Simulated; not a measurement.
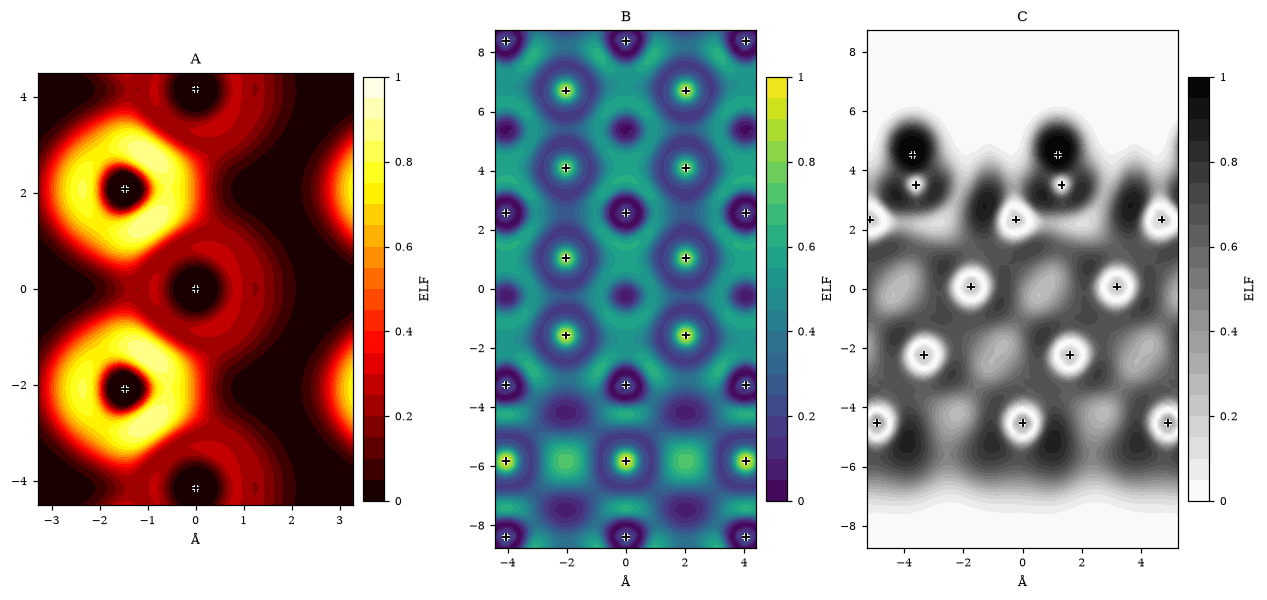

The ELF of 3 systems, each on a plane through atoms (crosses mark nuclei in the plane).

The calculation used an electronic-structure code, DFT PBEsol, scalar-relativistic, plane waves, PAW.

System 1: Ti4Al4HN (slab), the (100) plane of the calculation cell, a cut from vacuum to vacuum. Relaxed with some atoms or directions held in place (force components of up to 0.4 eV/Å remain); computed without spin polarisation.

```xyz
10
Lattice="2.7952 0.0000 0.0000 0.0000 4.9117 0.0000 0.0000 0.0000 26.8952" Properties=species:S:1:pos:R:3 pbc="T T T"
Ti    0.0000    1.5907    8.5000
Al    1.3976    4.0465    8.5000
Ti    0.0000    3.1814   10.7984
Al    1.3976    0.7255   10.7984
Ti    0.0013    4.7880   13.0770
Al    1.3984    2.3117   13.1074
Ti    0.0004    1.3458   15.4717
Al    1.3985    3.8242   15.3693
N     1.3976    0.4531   16.5387
H     1.4017    0.3336   17.5564
```

System 2: InP, the (101) plane of the conventional cell. Space group F-43m.

```
In P
1.0
     5.87818    0.00000    0.00000
     0.00000    0.00000   -5.87818
     0.00000    5.87818    0.00000
In P
4 4
Direct
  0.50000 0.50000 0.00000
  0.00000 0.50000 0.50000
  0.00000 0.00000 0.00000
  0.50000 0.00000 0.50000
  0.75000 0.75000 0.25000
  0.25000 0.75000 0.75000
  0.25000 0.25000 0.25000
  0.75000 0.25000 0.75000
```

System 3: AlCu, the (101) plane of the standardised cell. Space group P-1; a cell that goes back to a database of computed crystals (as listed there, or changed since), not necessarily the ambient phase; computed without spin polarisation.

```cif
data_structure
_symmetry_space_group_name_H-M 'P 1'
_symmetry_Int_Tables_number 1
_cell_length_a 11.9438
_cell_length_b 4.0590
_cell_length_c 6.8256
_cell_angle_alpha 89.943
_cell_angle_beta 124.688
_cell_angle_gamma 89.991
_cell_volume 272.09
loop_
_atom_site_label
_atom_site_type_symbol
_atom_site_fract_x
_atom_site_fract_y
_atom_site_fract_z
_atom_site_occupancy
Al1 Al 0.00000 0.50000 0.50000 1
Al2 Al 0.50000 0.00000 0.50000 1
Al3 Al 0.34489 0.50002 0.14931 1
Al4 Al 0.84489 0.00002 0.14931 1
Al5 Al 0.65511 0.49998 0.85069 1
Al6 Al 0.15511 0.99998 0.85069 1
Al7 Al 0.12231 0.49997 0.23841 1
Al8 Al 0.62231 0.99997 0.23841 1
Al9 Al 0.87769 0.50003 0.76159 1
Al10 Al 0.37769 0.00003 0.76159 1
Cu1 Cu 0.50000 0.50000 0.00000 1
Cu2 Cu 0.00000 0.00000 0.00000 1
Cu3 Cu 0.24176 0.50012 0.72277 1
Cu4 Cu 0.74176 0.00012 0.72277 1
Cu5 Cu 0.25824 0.99988 0.27723 1
Cu6 Cu 0.75824 0.49988 0.27723 1
Cu7 Cu 0.89049 0.99983 0.55364 1
Cu8 Cu 0.39049 0.49983 0.55364 1
Cu9 Cu 0.60951 0.50017 0.44636 1
Cu10 Cu 0.10951 0.00017 0.44636 1
```

> Match each panel to its system.

Panel A is system 2, InP: the plane holds In and P. In–P (2.55 Å): the ELF peaks at about 0.90 in the valence shell of P, 0.9 Å from its nucleus, and is about 0.55 at the midpoint. Panel B is system 3, AlCu: the plane holds Al and Cu. Panel C is system 1, Ti4Al4HN: the plane holds Al, N and H. N–H (1.02 Å): the ELF climbs to about 1 towards the hydrogen, as it does in any bond to H; a covalent bond by its length.

Wall-clock times: PBEsol cell relaxation (2 runs, 2 to 10 atoms), 15 s to 5.7 min each on 1 to 2 threads; PBEsol relaxation (10 atoms), 3.5 min on 2 threads. They ran on various Arm Neoverse processors. Launch command of the longest: `dft run input.yaml --threads 2 --pin off --max-ram 5120MiB --backend cpu --events-out ev --progress --plain --runs-dir out`. Each time covers all that its run computed. The hosts were shared, and the program was a development build.
